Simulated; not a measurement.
```
Si C F
1.0
    -3.09412   -5.35917    0.00000
     6.18824    0.00000    0.00000
     0.00000    0.00000   10.12934
Si C F
16 16 1
Direct
  0.33530 0.16835 0.94098
  0.33687 0.66903 0.93680
  0.83406 0.16601 0.93641
  0.83418 0.66913 0.93661
  0.16777 0.83417 0.43648
  0.16777 0.33425 0.43647
  0.66781 0.83422 0.43757
  0.66786 0.33425 0.43647
  0.50031 0.00144 0.68631
  0.50026 0.49930 0.68632
  0.00229 0.00141 0.68630
  0.00090 0.50069 0.67904
  0.49980 0.00201 0.18943
  0.49982 0.49838 0.18935
  0.00349 0.00202 0.18949
  0.00089 0.50065 0.18675
  0.33489 0.16797 0.75095
  0.32366 0.66246 0.74388
  0.84078 0.17952 0.74345
  0.84078 0.66251 0.74366
  0.16726 0.83322 0.25050
  0.16732 0.33455 0.25048
  0.66768 0.83411 0.24989
  0.66843 0.33450 0.25047
  0.00210 0.00138 0.49898
  0.00124 0.50100 0.49446
  0.50067 0.00137 0.49901
  0.50067 0.49996 0.49904
  0.01155 0.00540 0.00625
  0.00005 0.49981 0.00021
  0.49433 0.00489 0.00621
  0.49488 0.48979 0.00612
  0.66882 0.83530 0.87083
```

The SCF solution may not be the lowest one; the program warned that a starting moment wasn't kept; spin-polarised, but the moments vanished.

All numbers below come from an electronic-structure code, DFT PBE, scalar-relativistic, plane waves, PAW.

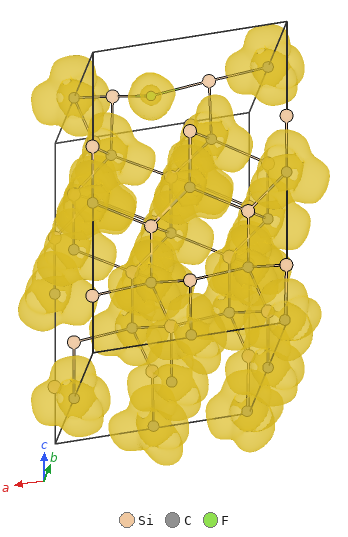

Si$_{16}$C$_{16}$F (cell with a defect). Isosurface of the ELF at 0.7 (yellow), seen at an oblique angle. Core shells and regions of very low density are left out. Sticks mark near contacts.

Where are the electrons localised?

The ELF exceeds this value in 16 regions on C in which the atom's valence shell and bonds are merged and one region wrapped around F (its valence shell), counted in one cell of 33 atoms. Regions shared between cells count once. Along the contacts the grid gives the following. Si–C (1.84 Å): the ELF peaks at about 0.95 between the atoms. Si–F (1.89 Å): the ELF peaks at about 0.80 in the valence shell of F, 0.6 Å from its nucleus, and is about 0.45 at the midpoint.

The PBE relaxation behind this (33 atoms in its input) needed 2.9 min of wall time on 4 threads of Intel Xeon at 2.6 GHz (Ice Lake), with a peak memory of 1.5 GiB. Command: `dft run input.yaml --threads 4 --pin off --max-ram 10240MiB --backend cpu --events-out ev --progress --plain --runs-dir out`. The host was shared with other jobs. The program was a development build.
